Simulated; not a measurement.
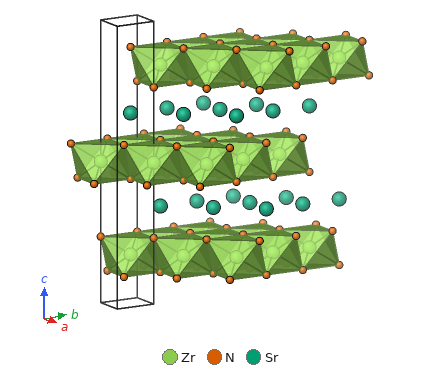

Polyhedra are drawn about Zr (bonds: N–Zr below 2.6 Å); other atoms are plain spheres.

SrZrN2 (space group R-3m, No. 166). Coordinates: the geometry relaxed with DFT PBE, scalar-relativistic, plane waves, PAW.

Sharing among the drawn polyhedra:

```
site       polyhedron  corner-sharing neighbours  edge-sharing  face-sharing  bond (Å)
  Zr  ZrN6 octahedron                          0             6             0      2.29
```

They form layers of edge-sharing octahedra parallel to (001). Their corner atoms also have Sr as close neighbours (those links are not drawn).

The PBE cell relaxation behind this (4 atoms in its input) took 36 s of wall time on one thread of Intel Xeon 6975P-C (Granite Rapids). The host was shared with other jobs. The program was a development build.
